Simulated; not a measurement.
System: TePb.

Input file:

```
crystal:
  lattice:
    - [9.1718242729, 0.0, 0.0]
    - [0.0, 4.5856043394, 0.0]
    - [0.0, 0.0, 6.4986712873]
  atoms:
    - { symbol: Te, position: [0.1250091976, 0.75, 0.2499582014] }
    - { symbol: Te, position: [0.6250091976, 0.75, 0.2500417986] }
    - { symbol: Te, position: [0.3749908024, 0.25, 0.7499582014] }
    - { symbol: Te, position: [0.8749908024, 0.25, 0.7500417986] }
    - { symbol: Pb, position: [0.1248015682, 0.75, 0.750131161] }
    - { symbol: Pb, position: [0.6248015682, 0.75, 0.749868839] }
    - { symbol: Pb, position: [0.3751984318, 0.25, 0.250131161] }
    - { symbol: Pb, position: [0.8751984318, 0.25, 0.249868839] }
kpoints:
  mp_grid: { grid: [2, 4, 2] }
  band_path:
    path:
      - [0.0, 0.0, 0.0]
      - [0.5, 0.0, 0.0]
      - [0.5, 0.5, 0.0]
      - [0.0, 0.5, 0.0]
      - [0.0, 0.0, 0.5]
      - [0.5, 0.0, 0.5]
      - [0.5, 0.5, 0.5]
      - [0.0, 0.5, 0.5]
    npoints: 1
hamiltonian:
  xc: pbe0
scf:
  occupations: { method: fixed }
  n_extra_bands: 6
output:
  forces: true
  stress: true
  eigenvalues: true
  write_density: true
  write_potential: true
  elf: true
  volumetric_format: npy
```

Launched as:

```sh
dft run input.yaml --threads 4 --pin off --max-ram 5529MiB --backend cpu --events-out ev --progress --plain --runs-dir out
```

Space group Fm-3m (the run itself found Pnma); a cell that goes back to a database of computed crystals (as listed there, or changed since), not necessarily the ambient phase; started from the database structure prototype, which need not be the ambient phase.

These are results of an electronic-structure code, DFT, PBE0, plane waves, PAW, not measurements.

What can the converged valence pseudo-density and electron localisation function tell about the bonding?

Te–Pb (3.24 Å): ρ at the midpoint is about 0.2 e/Å³; the ELF peaks at about 0.65 in the valence shell of Te, 1.3 Å from its nucleus, and drops to about 0.25 between the two atoms.

Does the calculation give a band gap?

It is gapped, with a Kohn–Sham gap of 1.8 eV on the k-point mesh, an upper bound to the gap of this method.

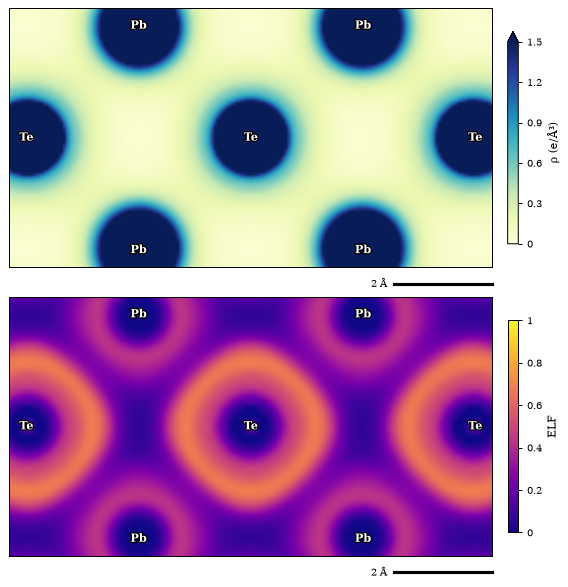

Computed valence pseudo-density and electron localisation function on the (001) plane of the calculation cell, in this order. 

In a PAW calculation such maps are meaningful between the atoms, not at the nuclei.

Time and hardware: the PBE0 single point behind this (8 atoms in its input) took 3.2 min of wall time on 4 threads of Arm Neoverse V1, with a peak memory of 4.5 GiB. The host was shared with other jobs. The program was a development build.
